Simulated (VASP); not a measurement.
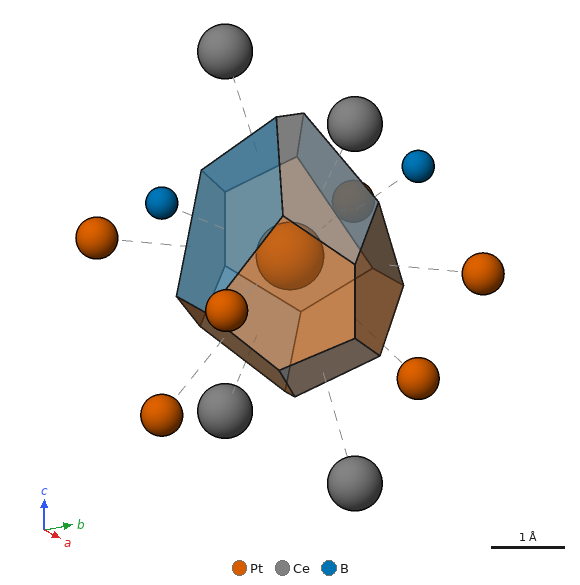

Voronoi–Dirichlet polyhedron, computed geometrically; every face belongs to one neighbour and no atomic radii are used. Central atom: Pt1 (2c) in CeBPt3; faces take the colour of the neighbour behind them. Source: coordinates from a relaxation with VASP Kohn-Sham DFT of a periodic cell, PBE with D4, VASP PAW PBE potentials, recommended in VASP.

CeBPt3, space group P4mm (No. 99), a = 3.944 Å, b = 3.944 Å, c = 5.143 Å, α = 90.00°, β = 90.00°, γ = 90.00°

| site | Wyckoff | x | y | z |
| --- | --- | --- | --- | --- |
| Pt1 | 2c | 0.5000 | 0.0000 | 0.5136 |
| Pt2 | 1b | 0.5000 | 0.5000 | 0.1216 |
| Ce | 1a | 0.0000 | 0.0000 | 0.9814 |
| B | 1b | 0.5000 | 0.5000 | 0.7117 |

Question: Give the Voronoi index ⟨n3,n4,n5,n6,…⟩ (numbers of faces with 3, 4, 5, 6 … edges).

Answer: 12 faces, index ⟨0,2,8,2⟩.

Question: What is the volume of this Voronoi cell?

Answer: 15.8 Å³, against a mean of 16.0 Å³ per atom in this structure.

Question: Tabulate the neighbours by distance and solid angle.

Answer:
```tsv
neighbour	faces	distance (Å)	solid angle (% of sphere)
B	2	2.22	30.4
Pt	4	2.79	31.7
Pt	2	2.82	18.0
Ce	2	3.11	11.6
Ce	2	3.37	8.3
```

The PBE+D4 cell relaxation behind this (5 atoms in its input) took 17 min on one MPI rank of Intel Xeon 6975P-C (Granite Rapids). The command was `mpirun -np 1 vasp_std > vasp.out`. The host was shared, so the time is rough.
